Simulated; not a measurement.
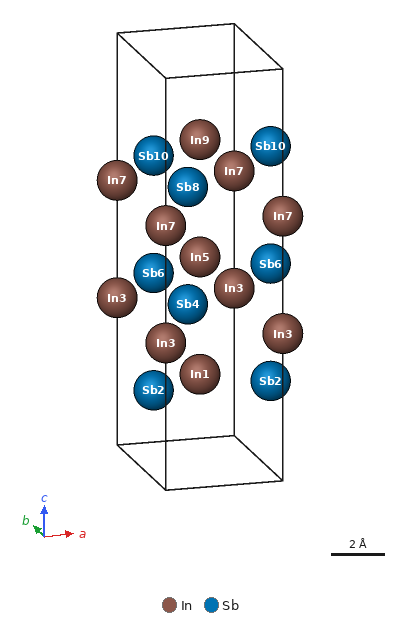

The structure (spheres-only view of the cell of the calculation, with the vacuum cut short, seen slightly off an axis; atoms are numbered from 1 in the order of the input). An atom can appear more than once, as a periodic image.

**What a change does: single-point calculation on InSb**

System: InSb (slab, 10 atoms in the cell).
Method of run 1: DFT r2SCAN, scalar-relativistic, plane waves, PAW, no spin polarisation.

The structure derives from an entry of the Crystallography Open Database. Text and figures count atoms from 1; the logs count them from 0 in places.

**Input file, run 1**
```yaml
crystal:
  lattice:
    - [4.6351943571, 0.0, 0.0]
    - [0.0, 6.555154724, 0.0]
    - [0.0, 0.0, 24.2703887141]
  atoms:
    - { symbol: In, position: [0.5, 0.5, 0.3090185365] }
    - { symbol: Sb, position: [0.0, 0.25, 0.3090185365] }
    - { symbol: In, position: [0.0, 0.0, 0.4045092682] }
    - { symbol: Sb, position: [0.5, 0.75, 0.4045092682] }
    - { symbol: In, position: [0.5, 0.5, 0.5] }
    - { symbol: Sb, position: [0.0, 0.25, 0.5] }
    - { symbol: In, position: [0.0, 0.0, 0.5954907318] }
    - { symbol: Sb, position: [0.5, 0.75, 0.5954907318] }
    - { symbol: In, position: [0.5, 0.5, 0.6909814635] }
    - { symbol: Sb, position: [0.0, 0.25, 0.6909814635] }
basis:
  ecutwfc: 500
kpoints:
  mp_grid: { grid: [8, 6, 1] }
hamiltonian:
  xc: r2scan
scf:
  occupations: { method: gaussian, width: 0.1 }
output:
  forces: true
  stress: true
  eigenvalues: true
efield:
  axis: 3
  dipole_correction: true
  ramp_width: 0.04
```

Launched with:
```bash
dft run input.yaml --threads 2 --pin off --max-ram 5120MiB --backend cpu --events-out ev --progress --plain --runs-dir out
```

Hardware: 2 threads of AMD EPYC (Zen 5), 32 GiB of memory available, shared host.

**Output, shortened to warnings, some set-up lines, iterations and results (run 1)**
```
Basis set: ecut = 500 eV, 18727 PW (Γ), exchange–correlation on 144×192×720 points (64 copies of the dense FFT grid, shifted against one another)
Symmetry: 2 space group operations
k-points: 20 of 48 (time reversal used)
Initial density: superposition of atomic densities (neutral atoms: chi_scale 0, normalization atom), corrected by the library's trained network
[...]
SCF iter   1: F=—  HF=-60554.182562 eV  |F-HF|=—  |Δ(HF+E_count)|=         —  Δρ=4.59e-3  dr2=2.01e-1  dr2_τ=2.60e-2  ethr=1.77e-3  p=0.000 e·Å  D=3.02e-14 V/Å  ΔV_dip=-0.00 …
SCF iter   2: F=—  HF=-60554.229933 eV  |F-HF|=—  |Δ(HF+E_count)|=   4.74e-2  Δρ=2.83e-3  dr2=1.30e-1  dr2_τ=1.77e-3  ethr=1.43e-4  p=0.000 e·Å  D=6.45e-6 V/Å  ΔV_dip=-0.00 …
SCF iter   3: F=—  HF=-60554.192679 eV  |F-HF|=—  |Δ(HF+E_count)|=   3.73e-2  Δρ=6.21e-4  dr2=7.64e-3  dr2_τ=1.31e-4  ethr=9.26e-5  p=0.000 e·Å  D=1.63e-7 V/Å  ΔV_dip=-0.00 …
SCF iter   4: F=—  HF=-60554.191907 eV  |F-HF|=—  |Δ(HF+E_count)|=   7.73e-4  Δρ=2.53e-4  dr2=8.71e-4  dr2_τ=2.00e-5  ethr=5.46e-6  p=-0.000 e·Å  D=-3.69e-7 V/Å  ΔV_dip=0.00 …
SCF iter   5: F=—  HF=-60554.191810 eV  |F-HF|=—  |Δ(HF+E_count)|=   9.65e-5  Δρ=6.56e-5  dr2=4.94e-5  dr2_τ=2.03e-6  ethr=6.22e-7  p=-0.000 e·Å  D=-4.16e-8 V/Å  ΔV_dip=0.00 …
SCF iter   6: F=—  HF=-60554.191925 eV  |F-HF|=—  |Δ(HF+E_count)|=   1.15e-4  Δρ=2.87e-5  dr2=2.05e-5  dr2_τ=3.01e-7  ethr=3.53e-8  p=-0.000 e·Å  D=-1.17e-8 V/Å  ΔV_dip=0.00 …
SCF iter   7: F=—  HF=-60554.191929 eV  |F-HF|=—  |Δ(HF+E_count)|=   4.65e-6  Δρ=1.12e-5  dr2=1.41e-6  dr2_τ=4.04e-8  ethr=1.47e-8  p=0.000 e·Å  D=3.99e-8 V/Å  ΔV_dip=-0.00 …
SCF iter   8: F=—  HF=-60554.191930 eV  |F-HF|=—  |Δ(HF+E_count)|=   7.06e-7  Δρ=4.10e-6  dr2=1.18e-7  dr2_τ=4.53e-9  ethr=1.00e-9  p=0.000 e·Å  D=2.95e-8 V/Å  ΔV_dip=-0.00 …
SCF iter   9: F=-60554.191930 eV  HF=-60554.191930 eV  |F-HF|=6.39e-9  |Δ(HF+E_count)|=   2.03e-7  Δρ=1.17e-6  dr2=1.24e-8  dr2_τ=6.09e-10  ethr=7.14e-11  p=0.000 e·Å  …
SCF 1 converged in 9 iterations: F = -60554.191930 eV  dr2 = 1.24e-8
SCF converged after 9 iterations
Free energy (F): -60554.191930 eV
Harris-Foulkes:  -60554.191930 eV  (|F-HF|=6.39e-9)
Internal energy: -60554.184457 eV  (E = F + TS)
E sigma→0 (E₀):  -60554.188194 eV
Entropy (-TS):   -0.007473 eV (-0.747 meV/atom)
Fermi energy:    0.846270 eV
Dipole field:    D = 0.000000 V/Å  (p = 0.000000 e·Å, saw-weighted, corrected)
Work function:   Φ+ = 4.5636 eV   Φ− = 4.5636 eV
Levels:          The Fermi level and band energies are counted from a zero that moves with the ramp; work functions are not
--- Per-component energies (eV) ---
  E_band       = -2267.524609
  E_kinetic    = 2239.127314
  E_local      = -82563.464230  (includes V_loc(G=0)·N_el)
  E_nonlocal   = 3654.498959
  E_hartree    = 39735.770655
  E_xc         = -1635.817849
  E_vxc        = -1040.771710  (∫ρ·V_xc dr)
  E_paw        = -43932.879780  (= ΣΔE_a)
  E_vpaw       = -4101.186101  (= ΣTr[D̂ρ^β])
  E_aug_tail   = 0.000035  (compensation charges beyond the density's cutoff)
  E_vtau       = 72.730318  (kinetic-family band-sum trace: ∫τ·v_τ [+ j·A + Jᵃ·Aᵃ] dr)
  E_efield     = 0.000000  (sawtooth field / dipole correction)
  E_vefield    = 0.000000  (∫n·V_field dr)
  E_ewald      = 21941.222525
  E_core_change = 7.357914  (= ΣΔE_core)
  E_smearing   = -0.007473  (= −TS)
  E_closure    = -0.000000  (closes the sum)
  Σ components = -60554.191930   (vs F -60554.191930, Δ=0.00e0)
--- Forces (eV/Å), atoms counted from 1 ---
  atom   1  In     0.00000000    -0.78272756     0.89793763
  atom   2  Sb     0.00000000     0.11800091    -1.06534384
  atom   3  In     0.00000000     0.33835966     0.18006100
  atom   4  Sb     0.00000000     0.49059008    -0.25621887
  atom   5  In     0.00000000    -0.37393480    -0.00000004
  atom   6  Sb     0.00000000     0.04547676    -0.00000002
  atom   7  In     0.00000000     0.33835969    -0.18006089
  atom   8  Sb     0.00000000     0.49059008     0.25621888
  atom   9  In     0.00000000    -0.78272758    -0.89793763
  atom  10  Sb     0.00000000     0.11800082     1.06534385
  max |Σ_I F_I| component: 1.19e-5 eV/Å
--- Stress (GPa, compression-positive) ---
       -0.383082       0.000000       0.000000
        0.000000      -0.417677       0.000000
        0.000000       0.000000       0.413893
  P = ⅓ Tr σ = -0.1290 GPa (-1.290 kbar)
```

For run 2 the input was changed thus:
```diff
-    - { symbol: In, position: [0.5, 0.5, 0.3090185365] }
-    - { symbol: Sb, position: [0.0, 0.25, 0.3090185365] }
+    - { symbol: In, position: [0.5, 0.5, 0.3090185365], spin: 1.0 }
+    - { symbol: Sb, position: [0.0, 0.25, 0.3090185365], spin: 1.0 }
-    - { symbol: In, position: [0.5, 0.5, 0.6909814635] }
-    - { symbol: Sb, position: [0.0, 0.25, 0.6909814635] }
+    - { symbol: In, position: [0.5, 0.5, 0.6909814635], spin: 1.0 }
+    - { symbol: Sb, position: [0.0, 0.25, 0.6909814635], spin: 1.0 }
+  populations: true
+magnetization:
+  spin_polarized: true
```

Predict how the results change.

The energy is the same within 0.01 meV per atom. With spin allowed, the absolute moment of the cell comes to 0.00 μB. The SCF takes 18 iterations against 9. On the same kind of shared host run 2 took about 4.7 times as long.

**Output, shortened to warnings, some set-up lines, iterations and results (run 2)**
```
WARN: the starting moments were not kept: the SCF closed with an absolute magnetisation of 6.8e-5 μB, where they sum to 4 μB in size (4 sites). That is at most 0.1 of that sum. Measured as dr2_m measures the in/out step, that magnetisation stands 9.1e-11 eV from none, at or under the dr2_threshold of 1.0e-7 eV: it is no larger than a step whose dr2_m would equal this threshold. The system may …
Basis set: ecut = 500 eV, 18727 PW (Γ), exchange–correlation on 144×192×720 points (64 copies of the dense FFT grid, shifted against one another)
Symmetry: 2 space group operations
k-points: 20 of 48 (time reversal used)
Initial density: superposition of atomic densities (neutral atoms: chi_scale 0, normalization atom)
[...]
SCF iter   1: F=—  HF=-60553.976420 eV  |F-HF|=—  |Δ(HF+E_count)|=         —  Δρ=2.24e-2 (↑2.09e-2 ↓2.24e-2)  dr2=4.13e0  dr2_τ=4.19e-2  dr2_m=2.68e0  M=0.005 μB ∫|m|=0.335 …
SCF iter   2: F=—  HF=-60553.785448 eV  |F-HF|=—  |Δ(HF+E_count)|=   1.91e-1  Δρ=1.58e-2 (↑1.46e-2 ↓1.58e-2)  dr2=1.31e0  dr2_τ=5.51e-3  dr2_m=1.33e0  M=0.041 μB ∫|m|=0.306 …
SCF iter   3: F=—  HF=-60553.946700 eV  |F-HF|=—  |Δ(HF+E_count)|=   1.61e-1  Δρ=1.06e-2 (↑1.01e-2 ↓1.06e-2)  dr2=2.44e-1  dr2_τ=2.34e-3  dr2_m=6.60e-1  M=0.097 μB ∫|m|=0.265 …
SCF iter   4: F=—  HF=-60554.071430 eV  |F-HF|=—  |Δ(HF+E_count)|=   1.25e-1  Δρ=7.50e-3 (↑7.01e-3 ↓7.50e-3)  dr2=8.71e-2  dr2_τ=8.34e-4  dr2_m=3.31e-1  M=0.072 μB ∫|m|=0.209 …
SCF iter   5: F=—  HF=-60554.138892 eV  |F-HF|=—  |Δ(HF+E_count)|=   6.75e-2  Δρ=5.06e-3 (↑4.91e-3 ↓5.06e-3)  dr2=6.49e-3  dr2_τ=3.19e-4  dr2_m=1.67e-1  M=0.053 μB ∫|m|=0.165 …
[... 9 lines ...]
SCF iter  15: F=—  HF=-60554.191930 eV  |F-HF|=—  |Δ(HF+E_count)|=   1.69e-7  Δρ=9.40e-7 (↑8.70e-7 ↓9.40e-7)  dr2=8.67e-9  dr2_τ=4.52e-11  dr2_m=4.16e-9  M=-0.000 μB …
SCF iter  16: F=—  HF=-60554.191930 eV  |F-HF|=—  |Δ(HF+E_count)|=   4.63e-8  Δρ=5.39e-7 (↑5.30e-7 ↓5.39e-7)  dr2=7.69e-10  dr2_τ=9.23e-12  dr2_m=1.81e-9  M=-0.000 μB …
SCF iter  17: F=—  HF=-60554.191930 eV  |F-HF|=—  |Δ(HF+E_count)|=   1.94e-8  Δρ=2.53e-7 (↑2.43e-7 ↓2.53e-7)  dr2=8.00e-11  dr2_τ=1.82e-12  dr2_m=4.04e-10  M=-0.000 μB …
SCF iter  18: F=-60554.191930 eV  HF=-60554.191930 eV  |F-HF|=4.37e-10  |Δ(HF+E_count)|=   5.02e-9  Δρ=1.08e-7 (↑1.08e-7 ↓1.07e-7)  dr2=1.16e-11  dr2_τ=4.20e-13  …
SCF 1 converged in 18 iterations: F = -60554.191930 eV  dr2 = 1.16e-11
WARN: the starting moments were not kept: the SCF closed with an absolute magnetisation of 6.8e-5 μB, where they sum to 4 μB in size (4 sites). That is at most 0.1 of that sum. Measured as dr2_m measures the in/out step, that magnetisation stands 9.1e-11 eV from none, at or under the dr2_threshold …
this state was not tested for a lower state beside it, because the mixer in use, unlike msr1, does not test its closes by its own steps (another_mixer; see scf.mixing.algorithm and scf.lower_state_search)
SCF converged after 18 iterations
Magnetization: -0.0000 μB (70.0000 up, 70.0000 down)
Absolute magnetization: 0.0001 μB (∫|ρ↑−ρ↓|, with the PAW one-centre terms)
Spin contamination: 0.0000 ħ² per cell (⟨S²⟩ above its minimum at these occupations)
Per-site moments (μB) at R_I (Å): [(3.1684046999794566e-6, 1.1708669185413743), (-6.081007833070877e-6, 1.1708669185413743), (7.161403717449202e-7, 1.1708669185413743), (-1.2254343300689986e-6, 1.1708669185413743), (6.178938463414456e-7, 1.1708669190793084), (-2.424767389665448e-6, …
Free energy (F): -60554.191930 eV
[...]
```

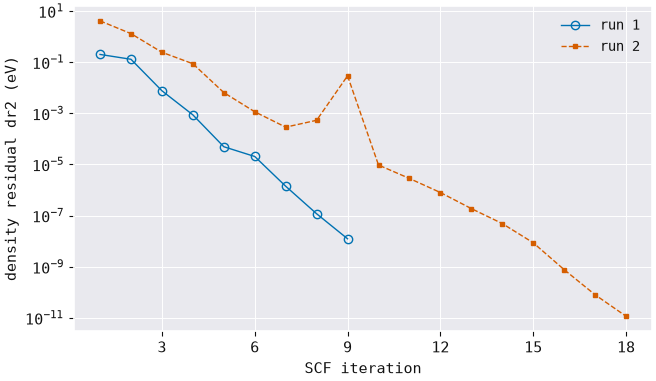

Convergence of the two runs: density residual dr2 against the SCF iteration. Run 1 takes 9 iterations in all, and run 2 takes 18.

**The two runs side by side**

```csv
quantity,run 1,run 2
outcome,converged,converged
free energy per atom (eV),−6055.4192,−6055.4192
"energy per atom, smearing taken to zero (eV)",−6055.4188,−6055.4188
gap on the mesh (eV),0.00,0.00
work function (eV),4.56,4.56
largest force (eV/Å),1.191,1.191
SCF iterations,9,18
irreducible k-points,20,20
plane waves at Γ,18727,18727
net moment of the cell (μB),–,0.00
absolute moment of the cell (μB),–,0.00
wall time (shared host),46 s,3.5 min
```

For run 2: The electronic state found may not be the lowest one. Warnings: starting moments were lost or changed; no lower state was ruled out.
